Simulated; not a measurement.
**Geometry relaxation of Ga18TeN17 (charge +1) (part 1 of 3)**

Ga18TeN17 (defect cell, 36 atoms in the cell, total charge +1), computed with DFT PBEsol, scalar-relativistic, plane waves, PAW, no spin polarisation.

The structure derives from a Materials Project entry. It belongs to a series of runs on one base structure; here: Te_N, charge +1, atoms relaxed at the host's cell.

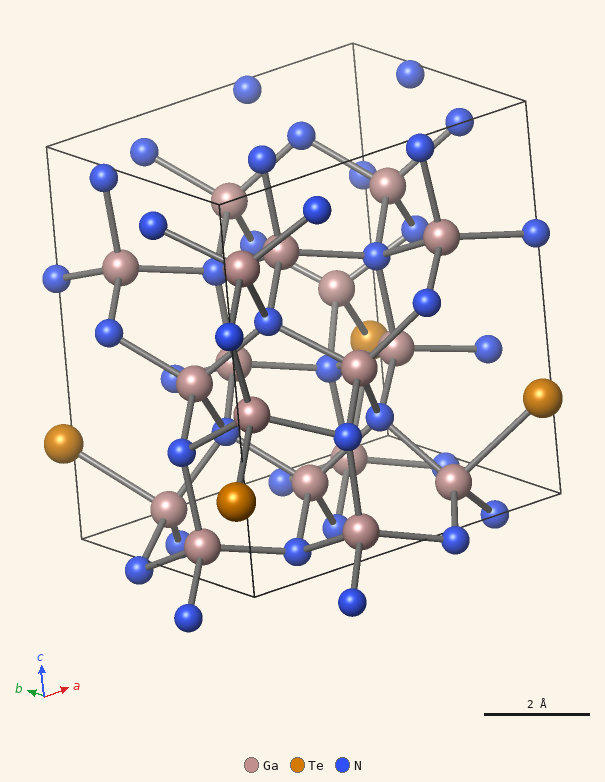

The structure as given in the input (ball-and-stick view of the cell of the calculation, seen slightly off an axis; bonded neighbours outside the cell are drawn too). An atom can appear more than once, as a periodic image.

**Summary**

| quantity | value |
| --- | --- |
| outcome | converged |
| electrons treated | 334 |
| free energy | −80740.9079 eV |
| Fermi energy | 12.076 eV |
| gap on the k-point mesh | 2.77 eV |
| final volume | 409.41 Å³ |
| largest force (length of the vector) at the end | 0.018 eV/Å |
| hardware | 8 threads of AMD EPYC (Zen 4), 24 GiB of memory available, shared host |
| wall time | 18 s (CPU time 2.1 min) |
| peak memory | 1.3 GiB |

The cell is charged and computed with a neutralising background, so its energy and pressure depend on the cell and aren't those of a real crystal.

**The input**
```yaml
crystal:
  lattice:
    - [-4.7742026421, 2.7563871805, -5.1851995161]
    - [4.7742026421, 2.7563871806, -5.1851995161]
    - [0.0, -5.5127743612, -5.1851995161]
  atoms:
    - { symbol: Ga, position: [0.0927213657, 0.0927213657, 0.426054699] }
    - { symbol: Ga, position: [0.3849010354, 0.0539427965, 0.0570057527] }
    - { symbol: Ga, position: [0.7236724194, 0.3849010354, 0.3872761298] }
    - { symbol: Ga, position: [0.3849010354, 0.7236724194, 0.3872761298] }
    - { symbol: Ga, position: [0.0539427965, 0.3849010354, 0.0570057527] }
    - { symbol: Ga, position: [0.7236724194, 0.0539427965, 0.7182343687] }
    - { symbol: Ga, position: [0.3877265733, 0.3877265733, 0.7210599067] }
    - { symbol: Ga, position: [0.7224687099, 0.7224687099, 0.0558020433] }
    - { symbol: Ga, position: [0.0539427965, 0.7236724194, 0.7182343687] }
    - { symbol: Ga, position: [0.1473323433, 0.7416619253, 0.0749952586] }
    - { symbol: Ga, position: [0.444074038, 0.7748131977, 0.7774073713] }
    - { symbol: Ga, position: [0.7416619253, 0.1473323433, 0.0749952586] }
    - { symbol: Ga, position: [0.444074038, 0.444074038, 0.108146531] }
    - { symbol: Ga, position: [0.1129830894, 0.1129830894, 0.7901461722] }
    - { symbol: Ga, position: [0.7416619253, 0.7416619253, 0.4806656766] }
    - { symbol: Ga, position: [0.4568128389, 0.1129830894, 0.4463164228] }
    - { symbol: Ga, position: [0.7748131977, 0.444074038, 0.7774073713] }
    - { symbol: Ga, position: [0.1129830894, 0.4568128389, 0.4463164228] }
    - { symbol: Te, position: [0.9358868688, 0.9358868688, 0.2692202021] }
    - { symbol: "N", position: [0.2708350643, 0.9287878571, 0.9255078316] }
    - { symbol: "N", position: [0.5921744983, 0.2708350643, 0.2621211904] }
    - { symbol: "N", position: [0.2708350643, 0.5921744983, 0.2621211904] }
    - { symbol: "N", position: [0.9287878571, 0.2708350643, 0.9255078316] }
    - { symbol: "N", position: [0.5921744983, 0.9287878571, 0.6041683976] }
    - { symbol: "N", position: [0.2609667672, 0.2609667672, 0.5943001005] }
    - { symbol: "N", position: [0.5966575194, 0.5966575194, 0.9299908527] }
    - { symbol: "N", position: [0.9287878571, 0.5921744983, 0.6041683976] }
    - { symbol: "N", position: [0.3347712083, 0.988337287, 0.3216706204] }
    - { symbol: "N", position: [0.6440994836, 0.9840822147, 0.977432817] }
    - { symbol: "N", position: [0.988337287, 0.3347712083, 0.3216706204] }
    - { symbol: "N", position: [0.6440994836, 0.6440994836, 0.317415548] }
    - { symbol: "N", position: [0.3166742947, 0.3166742947, 0.9848061482] }
    - { symbol: "N", position: [0.988337287, 0.988337287, 0.6681045416] }
    - { symbol: "N", position: [0.6514728148, 0.3166742947, 0.6500076281] }
    - { symbol: "N", position: [0.9840822147, 0.6440994836, 0.977432817] }
    - { symbol: "N", position: [0.3166742947, 0.6514728148, 0.6500076281] }
  host:
    lattice:
      - [3.1828017614, 0.0, 0.0]
      - [-1.5914008807, 2.7563871806, 0.0]
      - [0.0, 0.0, 5.1851995161]
    atoms:
      - { symbol: Ga, position: [0.6666666667, 0.3333333333, 0.4991747631] }
      - { symbol: Ga, position: [0.3333333333, 0.6666666667, 0.9991747631] }
      - { symbol: "N", position: [0.6666666667, 0.3333333333, 0.8758252369] }
      - { symbol: "N", position: [0.3333333333, 0.6666666667, 0.3758252369] }
total_charge: 1
basis:
  ecutwfc: 420
  xc_grid: 2
kpoints:
  mp_grid: { grid: [2, 2, 2], shift: [0.5, 0.5, 0.5] }
hamiltonian:
  xc: pbesol
scf:
  occupations: { method: gaussian, width: 0.02 }
output:
  forces: true
  stress: false
  eigenvalues: true
  charged_corrections:
    defect_position: [0.93028048, 0.93028048, 0.26361381]
    epsilon: [[10.0979, 0.0, 0.0], [0.0, 10.0979, 0.0], [0.0, 0.0, 11.201]]
  write_density: true
  write_potential: true
  elf: true
  volumetric_format: npy
relax:
  adjacent_minimum: "off"
  f_tol: 0.03
  max_steps: 40
```

Run as:
```bash
dft run input.yaml --threads 8 --pin off --max-ram 16384MiB --backend cpu --events-out ev --progress --plain --runs-dir out
```

**What the program printed**
```
Engine: dft, x86_64-unknown-linux-gnu
Pseudopotentials: kind: paw
Pseudopotential: Ga, paw, valence charge 13, recommended cutoff 420 eV (normal), Ga.paw
Pseudopotential: Te, paw, valence charge 16, recommended cutoff 420 eV (normal), Te.paw
Pseudopotential: N, paw, valence charge 5, recommended cutoff 420 eV (normal), N.paw
Functional definition: PBEsol
  exchange = pbesol_x
  correlation = pbesol_c
Crystal: 36 atoms, lattice volume = 409.409 Å³
Basis set: ecut = 420 eV, 7985 PW (Γ), exchange–correlation on 108×108×108 points (8 copies of the dense FFT grid, shifted against one another)
Bands: 203, of which v1, the nominal top of the filled ones, is band 167 counted from 1 (166 counted from 0)
Symmetry: 6 space group operations
Space group: R3m (ITA 160), of the structure as read, at distance tolerance 7.4e-5 Å
k-points: 2 of 8 (time reversal used)
Non-local potential: Ga, projectors of the file, l = 0: 2, l = 1: 2, l = 2: 3, l = 3: 1
Non-local potential: Te, projectors of the file, l = 0: 2, l = 1: 2, l = 2: 2, l = 3: 2
Non-local potential: N, projectors of the file, l = 0: 2, l = 1: 2, l = 2: 1
PAW form: soft (Blöchl's): semilocal exchange-correlation on the pseudo side does not see the compensation charge
PAW frozen core: Ga, regenerated for the run's functional, and the local potential with it (the file was generated under x = pbe(κ = 0.804, μ = 0.2195149727645171), c = pbe(β = 0.06672455060314922))
PAW frozen core: Te, regenerated for the run's functional, and the local potential with it (the file was generated under x = pbe(κ = 0.804, μ = 0.2195149727645171), c = pbe(β = 0.06672455060314922))
PAW frozen core: N, regenerated for the run's functional, and the local potential with it (the file was generated under x = pbe(κ = 0.804, μ = 0.2195149727645171), c = pbe(β = 0.06672455060314922))
PAW one-centre angular grid: Ga, 590 points (default); XC on 64 Gauss nodes
PAW one-centre angular grid: Te, 590 points (default); XC on 64 Gauss nodes
PAW one-centre angular grid: N, 110 points (default); XC on 64 Gauss nodes
Initial density: superposition of atomic densities (neutral atoms scaled as one to the charged cell's electrons: chi_scale 0, normalization atom), corrected by the library's trained network
Initial wavefunctions: pseudopotential atomic-orbital guess
Functional: x = pbesol(κ = 0.804, μ = 0.12345679012345678), c = pbesol(β = 0.046)
SCF iter   1: F=—  HF=-80741.200154 eV  |F-HF|=—  |Δ(HF+E_count)|=         —  Δρ=1.51e-2  dr2=9.26e-1  ethr=1.77e-3  ⟨swp⟩=6.0  Hψ=1715  notcnv=0  defer=2
preconditioner: auto → Resta (q_TF=auto, 2.637 Å⁻¹)  ε∞=4.9  [insulator: Δε(μ)=2.479 eV  Ē_g=16.744 eV  σ=0.020 eV  W_gap=1.00  n_scr=130 (ndim 8)  ℏωp=33.0 eV  f_vac=0.006  D(μ)=0.00/eV (n_scr^D=0)  ε∞_Penn≈4.9]
SCF iter   2: F=—  HF=-80740.918827 eV  |F-HF|=—  |Δ(HF+E_count)|=   2.81e-1  Δρ=4.22e-3  dr2=1.06e-1  ethr=2.77e-4  ⟨swp⟩=3.0  Hψ=779  notcnv=0  defer=59
SCF iter   3: F=—  HF=-80740.873974 eV  |F-HF|=—  |Δ(HF+E_count)|=   4.49e-2  Δρ=2.25e-3  dr2=3.06e-2  ethr=3.18e-5  ⟨swp⟩=2.0  Hψ=650  notcnv=0  defer=59
SCF iter   4: F=—  HF=-80740.866190 eV  |F-HF|=—  |Δ(HF+E_count)|=   7.78e-3  Δρ=9.17e-4  dr2=2.53e-3  ethr=9.17e-6  ⟨swp⟩=2.0  Hψ=662  notcnv=0  defer=59
SCF iter   5: F=—  HF=-80740.865785 eV  |F-HF|=—  |Δ(HF+E_count)|=   4.04e-4  Δρ=3.15e-4  dr2=3.68e-4  ethr=7.58e-7  ⟨swp⟩=2.0  Hψ=727  notcnv=0  defer=59
SCF iter   6: F=—  HF=-80740.865675 eV  |F-HF|=—  |Δ(HF+E_count)|=   1.11e-4  Δρ=8.09e-5  dr2=3.04e-5  ethr=1.10e-7  ⟨swp⟩=2.0  Hψ=657  notcnv=0  defer=59
SCF iter   7: F=-80740.865673 eV  HF=-80740.865677 eV  |F-HF|=4.51e-6  |Δ(HF+E_count)|=   2.23e-6  Δρ=4.68e-5  dr2=9.61e-6  ethr=6.74e-9  ⟨swp⟩=17.0  Hψ=4253  notcnv=0
SCF 1 converged in 7 iterations: F = -80740.865673 eV  dr2 = 9.61e-6
  greatest PAW one-centre occupation: 0.999 electrons in one spin orbital (limit 2), on the Te atom at site 18 (counted from 0), in its partial waves of l = 2
relax step   1: F+E_penalty+E_count = -80740.86567262 eV  Δ(F+E_penalty+E_count) = +0.000e0 eV  max|allowed force component| = 5.000e-1 eV/Å  Δτ_max = 0.0000 Å  (7 SCF iters, dr2 threshold 2.25e-5 eV, accepted)
Initial density: handed on by an earlier stage of this run
Initial wavefunctions: those handed on with the density
iter 1 solved again at ethr=4.57e-6 eV; its pass at ethr=3.10e-3 eV (dr2=1.53e-2 eV) is discarded
SCF iter   1: F=—  HF=-80740.907370 eV  |F-HF|=—  |Δ(HF+E_count)|=         —  Δρ=3.25e-3  dr2=1.53e-2  ethr=4.57e-6  ⟨swp⟩=2.0  Hψ=1094  notcnv=0  defer=56
preconditioner: auto → Resta (q_TF=auto, 2.637 Å⁻¹)  ε∞=5.0  [insulator: Δε(μ)=2.768 eV  Ē_g=16.495 eV  σ=0.020 eV  W_gap=1.00  n_scr=130 (ndim 8)  ℏωp=33.0 eV  f_vac=0.006  D(μ)=0.00/eV (n_scr^D=0)  ε∞_Penn≈5.0]
SCF iter   2: F=—  HF=-80740.903071 eV  |F-HF|=—  |Δ(HF+E_count)|=   4.30e-3  Δρ=1.61e-3  dr2=3.86e-3  ethr=4.57e-6  ⟨swp⟩=2.0  Hψ=653  notcnv=0  defer=56
SCF iter   3: F=—  HF=-80740.902085 eV  |F-HF|=—  |Δ(HF+E_count)|=   9.86e-4  Δρ=2.35e-4  dr2=2.70e-4  ethr=1.16e-6  ⟨swp⟩=2.0  Hψ=687  notcnv=0  defer=56
SCF iter   4: F=—  HF=-80740.902064 eV  |F-HF|=—  |Δ(HF+E_count)|=   2.11e-5  Δρ=1.08e-4  dr2=7.21e-5  ethr=8.09e-8  ⟨swp⟩=2.0  Hψ=671  notcnv=0  defer=56
SCF iter   5: F=-80740.902043 eV  HF=-80740.902052 eV  |F-HF|=8.48e-6  |Δ(HF+E_count)|=   1.22e-5  Δρ=4.95e-5  dr2=1.37e-5  ethr=4.68e-9  ⟨swp⟩=15.0  Hψ=3754  notcnv=0
SCF 2 converged in 5 iterations: F = -80740.902043 eV  dr2 = 1.37e-5
relax step   2: F+E_penalty+E_count = -80740.90204334 eV  Δ(F+E_penalty+E_count) = -3.637e-2 eV  max|allowed force component| = 2.195e-1 eV/Å  Δτ_max = 0.0375 Å  (5 SCF iters, dr2 threshold 1.56e-5 eV, accepted)
SCF iter   1: F=—  HF=-80740.907025 eV  |F-HF|=—  |Δ(HF+E_count)|=         —  Δρ=8.11e-4  dr2=1.04e-3  ethr=3.08e-6  ⟨swp⟩=3.0  Hψ=839  notcnv=0  defer=57
preconditioner: auto → Resta (q_TF=auto, 2.637 Å⁻¹)  ε∞=5.0  [insulator: Δε(μ)=2.767 eV  Ē_g=16.488 eV  σ=0.020 eV  W_gap=1.00  n_scr=130 (ndim 8)  ℏωp=33.0 eV  f_vac=0.006  D(μ)=0.00/eV (n_scr^D=0)  ε∞_Penn≈5.0]
SCF iter   2: F=—  HF=-80740.906147 eV  |F-HF|=—  |Δ(HF+E_count)|=   8.79e-4  Δρ=4.01e-4  dr2=2.48e-4  ethr=3.12e-7  ⟨swp⟩=2.0  Hψ=496  notcnv=0  defer=57
SCF iter   3: F=—  HF=-80740.906092 eV  |F-HF|=—  |Δ(HF+E_count)|=   5.51e-5  Δρ=6.31e-5  dr2=1.65e-5  ethr=7.44e-8  ⟨swp⟩=2.0  Hψ=666  notcnv=0  defer=57
SCF iter   4: F=-80740.906089 eV  HF=-80740.906090 eV  |F-HF|=8.16e-7  |Δ(HF+E_count)|=   1.61e-6  Δρ=2.36e-5  dr2=2.34e-6  ethr=9.02e-10  ⟨swp⟩=16.0  Hψ=3933  notcnv=0
SCF 3 converged in 4 iterations: F = -80740.906089 eV  dr2 = 2.34e-6
relax step   3: F+E_penalty+E_count = -80740.90608912 eV  Δ(F+E_penalty+E_count) = -4.046e-3 eV  max|allowed force component| = 8.615e-2 eV/Å  Δτ_max = 0.0140 Å  (4 SCF iters, dr2 threshold 3.01e-6 eV, accepted)
SCF iter   1: F=—  HF=-80740.909152 eV  |F-HF|=—  |Δ(HF+E_count)|=         —  Δρ=1.35e-3  dr2=2.86e-3  ethr=9.34e-6  ⟨swp⟩=3.0  Hψ=842  notcnv=0  defer=57
preconditioner: auto → Resta (q_TF=auto, 2.637 Å⁻¹)  ε∞=5.0  [insulator: Δε(μ)=2.778 eV  Ē_g=16.488 eV  σ=0.020 eV  W_gap=1.00  n_scr=130 (ndim 8)  ℏωp=33.0 eV  f_vac=0.006  D(μ)=0.00/eV (n_scr^D=0)  ε∞_Penn≈5.0]
SCF iter   2: F=—  HF=-80740.908438 eV  |F-HF|=—  |Δ(HF+E_count)|=   7.14e-4  Δρ=6.62e-4  dr2=6.57e-4  ethr=8.57e-7  ⟨swp⟩=2.0  Hψ=615  notcnv=0  defer=57
SCF iter   3: F=—  HF=-80740.907717 eV  |F-HF|=—  |Δ(HF+E_count)|=   7.21e-4  Δρ=1.53e-4  dr2=8.75e-5  ethr=1.97e-7  ⟨swp⟩=2.0  Hψ=666  notcnv=0  defer=57
SCF iter   4: F=—  HF=-80740.907709 eV  |F-HF|=—  |Δ(HF+E_count)|=   7.79e-6  Δρ=4.25e-5  dr2=7.08e-6  ethr=2.62e-8  ⟨swp⟩=2.0  Hψ=650  notcnv=0  defer=57
SCF iter   5: F=-80740.907709 eV  HF=-80740.907710 eV  |F-HF|=6.74e-7  |Δ(HF+E_count)|=   2.42e-7  Δρ=1.21e-5  dr2=6.13e-7  ethr=3.42e-10  ⟨swp⟩=15.0  Hψ=3772  notcnv=0
SCF 4 converged in 5 iterations: F = -80740.907709 eV  dr2 = 6.13e-7
relax step   4: F+E_penalty+E_count = -80740.90770894 eV  Δ(F+E_penalty+E_count) = -1.620e-3 eV  max|allowed force component| = 3.460e-2 eV/Å  Δτ_max = 0.0202 Å  (5 SCF iters, dr2 threshold 1.14e-6 eV, accepted)
SCF iter   1: F=—  HF=-80740.908571 eV  |F-HF|=—  |Δ(HF+E_count)|=         —  Δρ=3.17e-4  dr2=1.78e-4  ethr=4.14e-7  ⟨swp⟩=2.0  Hψ=824  notcnv=0  defer=56
preconditioner: auto → Resta (q_TF=auto, 2.637 Å⁻¹)  ε∞=5.0  [insulator: Δε(μ)=2.773 eV  Ē_g=16.487 eV  σ=0.020 eV  W_gap=1.00  n_scr=130 (ndim 8)  ℏωp=33.0 eV  f_vac=0.006  D(μ)=0.00/eV (n_scr^D=0)  ε∞_Penn≈5.0]
SCF iter   2: F=—  HF=-80740.908535 eV  |F-HF|=—  |Δ(HF+E_count)|=   3.60e-5  Δρ=1.52e-4  dr2=3.70e-5  ethr=5.32e-8  ⟨swp⟩=3.0  Hψ=781  notcnv=0  defer=56
SCF iter   3: F=—  HF=-80740.907922 eV  |F-HF|=—  |Δ(HF+E_count)|=   6.13e-4  Δρ=4.04e-5  dr2=4.88e-6  ethr=1.11e-8  ⟨swp⟩=2.0  Hψ=648  notcnv=0  defer=56
SCF iter   4: F=—  HF=-80740.907922 eV  |F-HF|=—  |Δ(HF+E_count)|=   4.48e-7  Δρ=9.81e-6  dr2=5.84e-7  ethr=1.46e-9  ⟨swp⟩=2.0  Hψ=660  notcnv=0  defer=56
SCF iter   5: F=-80740.907922 eV  HF=-80740.907922 eV  |F-HF|=1.29e-7  |Δ(HF+E_count)|=   1.77e-8  Δρ=4.29e-6  dr2=7.45e-8  ethr=2.99e-11  ⟨swp⟩=12.0  Hψ=3033  notcnv=0
SCF 5 converged in 5 iterations: F = -80740.907922 eV  dr2 = 7.45e-8
relax step   5: F+E_penalty+E_count = -80740.90792157 eV  Δ(F+E_penalty+E_count) = -2.126e-4 eV  max|allowed force component| = 1.760e-2 eV/Å  Δτ_max = 0.0027 Å  (5 SCF iters, accepted)
```

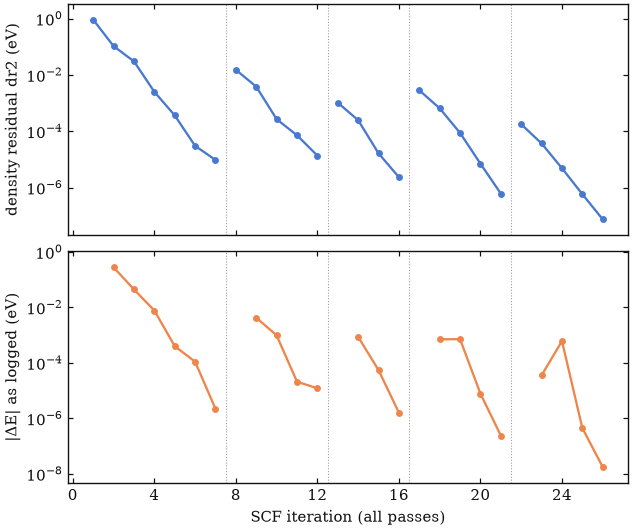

Convergence of the self-consistent field: density residual dr2 and size of the energy change against the SCF iteration. The dotted lines part the SCF passes of the relaxation: geometry steps, rejected trials and re-solves on a re-selected basis. The 5 passes take 4 to 7 iterations each, 26 in all.

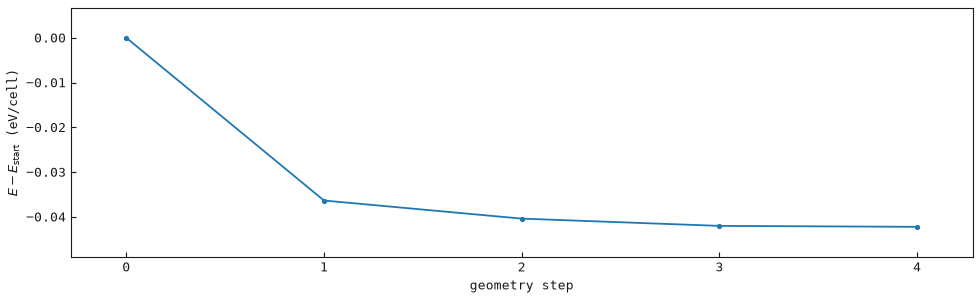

Progress of the relaxation, step by step (the first geometry is step 0 here and step 1 in the log).
